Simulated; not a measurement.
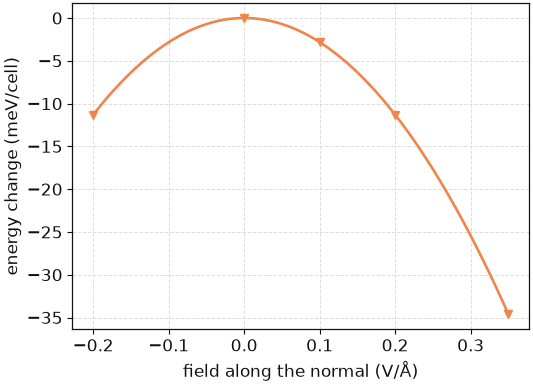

The picture above shows the energy change against field along the normal for InSe (a slab or sheet, periodic in two directions).

The given structure:
```xyz
4
Lattice="4.0266 0.0000 0.0000 -2.0133 3.4871 0.0000 0.0000 0.0000 36.7212" Properties=species:S:1:pos:R:3 pbc="T T T"
Se    0.0000    0.0000   15.6673
In    2.0133    1.1624   16.9628
In    2.0133    1.1624   19.7573
Se    0.0000    0.0000   21.0529
```

Calculation: a free-standing sheet in an external electric field along +c, atoms held, the sheet is isolated along c, plane waves with PAW datasets, Γ-centred k mesh. Level: PBE with D3(BJ), no spin polarisation.

wave cutoff 420 eV; k mesh 12×12×1; occupations Gaussian; smearing width 0.02 eV; cell kind slab; boundary isolated.

**What polarisability and permanent dipole follow from the curve?**

A parabola through the points at small field, E = −pF − αF²/2, gives a polarisability α of 0.57 e·Å²/V per cell and a dipole p of 0.000 e·Å, zero within the fit.

**How does the energy change depend on the field?**

Among the computed points it is highest at 0.00 V/Å and falls on both sides, to −11.30 meV/cell at −0.20 V/Å and −34.60 meV/cell at 0.35 V/Å, as the field polarises the system.

Note: xc potential rough in thin density.

Time and hardware: 4 timed runs behind this (PBE+D3(BJ) single point; inputs of 4 atoms) took 20 to 23 s of wall time each, on 2 threads of Intel Xeon 6975P-C (Granite Rapids). Launch command: `dft run input.yaml --threads 2 --pin off --max-ram 5120MiB --backend cpu --events-out ev --progress --plain --runs-dir out`. The hosts were shared with other jobs. The program was a development build.
